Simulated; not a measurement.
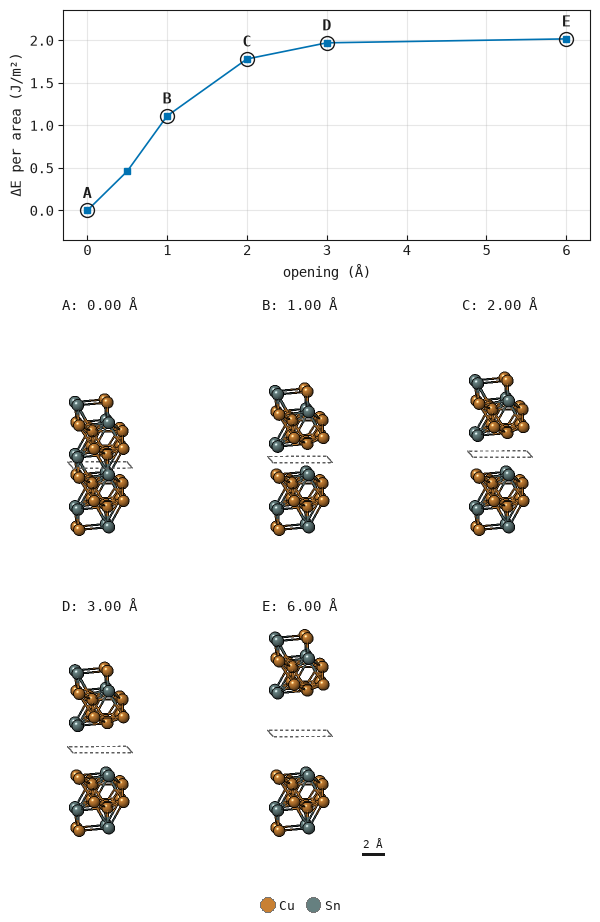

Energy scan for crystalline Cu3Sn (Pmmn), in which the crystal is pulled apart rigidly along the normal of the (0 0 1) plane of the conventional cell, at a cut between a plane of Cu/Sn below and one of Cu/Sn above, 1.48 Å apart. One cut stands in each cell, which starts 9.6 Å high; nothing is relaxed, and the dashed outline marks the cut. The lettered frames are marked on the plot. Style: ball-and-stick. Shown: the layers on both sides of the cut, from the side, nearly along the cut plane.

The calculation used DFT PBEsol, scalar-relativistic, plane waves, PAW. Set-up: plane-wave cutoff 420 eV; k-point mesh 9 × 7 × 4; occupations gaussian; smearing width 0.15 eV; no spin polarisation. Energies (free energies at the smearing named) are counted from the relaxed crystal.

**Read off the main features of the energy profile.**

At the widest opening, 6.00 Å, the energy has risen by 2.018 J/m², where the curve has levelled off: this is the ideal work of separation, the sum of the two unrelaxed surface energies of a slab 9.6 Å thick. The steepest rise lies between 0.50 Å and 1.00 Å, with a mean traction of about 13 GPa.

Timing: 6 of the runs behind this (PBEsol single point; inputs of 16 atoms) took 1.7 to 3.2 min of wall time each (median 2 min), on 2 threads of Arm Neoverse V1. Launch command: `dft run input.yaml --threads 2 --pin off --max-ram 5120MiB --backend cpu --events-out ev --progress --plain --runs-dir out`. The hosts were shared, so the times are rough. The program was a development build.
